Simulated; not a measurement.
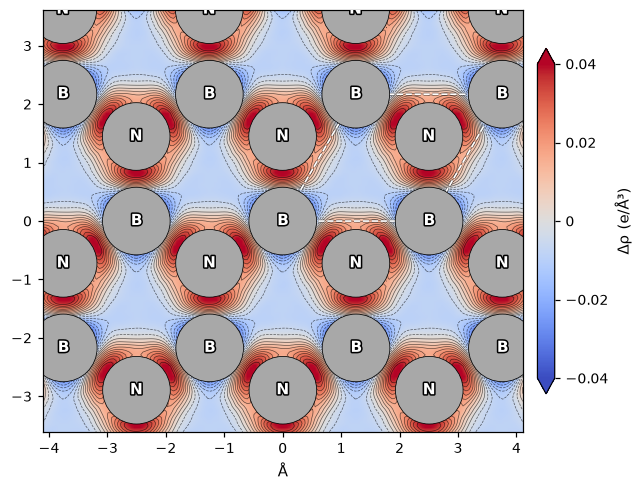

BN. Difference of the valence pseudo-densities of two functionals at the same geometry, on the (101) plane of the calculation cell: r2SCAN less LDA.

Both computed with an electronic-structure code (plane waves, PAW), on the same k-point mesh. Grey discs cover the atomic cores.

> What does the difference map show?

Against LDA, r2SCAN gives more density around N (+0.023 e/Å³ on average at 0.8 Å from the nucleus) and a change of +0.034 e/Å³ at the midpoint of B–N.

Timing: of two timed runs behind this, the shorter took 60 s of wall time and the longer 82 s, on one thread of Intel Xeon Platinum 8259CL (Skylake/Cascade Lake). Shared hosts; development build.
